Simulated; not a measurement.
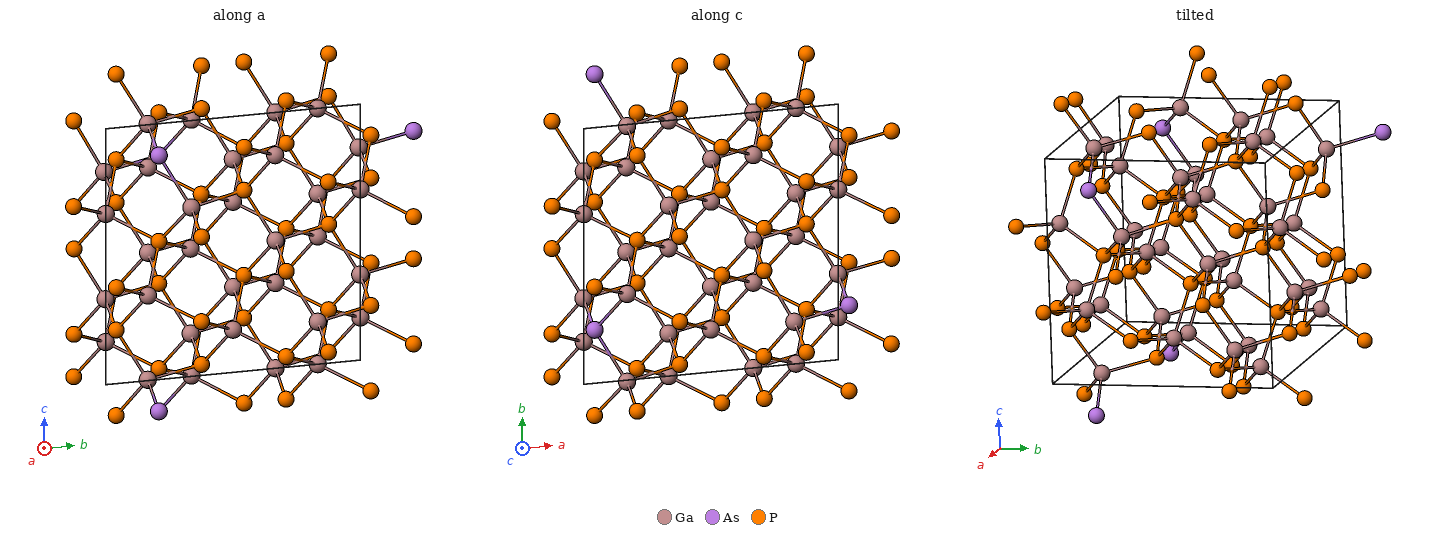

We look at a ball-and-stick model of the crystal along the a axis, along the c axis and slightly off an axis. One simulation cell is framed, with atoms on its boundary repeated. Some neighbours outside the box are added. Cell: a = 10.056 Å, b = 10.056 Å, c = 10.056 Å, α = 83.90°, β = 83.90°, γ = 83.90°.

Describe the arrangement of the atoms.

- The material is Ga$_{24}$AsP$_{23}$.
- The symmetry is that of R3 (No. 146), on a rhombohedral (trigonal R) lattice.
- Cell content: 24 Ga, 1 As, 23 P, that is 1 formula unit.
- Each As atom has four Ga in a tetrahedral arrangement at about 2.5 Å around it. The P atoms are each bonded to four Ga in a tetrahedral arrangement at about 2.4 Å.
- By contacts within bonding range, the coordination numbers are Ga 4.
- The bonds build a three-dimensional framework.

It goes back to a structure listed in the Materials Project, repeated into a supercell with a point defect put in. The atoms were relaxed in a fixed cell with the program, DFT PBE, scalar-relativistic, plane waves, PAW.

Time and hardware: a run of the PBE relaxation behind this (48 atoms in its input) took 8.1 min of wall time on 4 threads of Arm Neoverse N1, with a peak memory of 4.6 GiB. The host was shared with other jobs. The program was a development build.
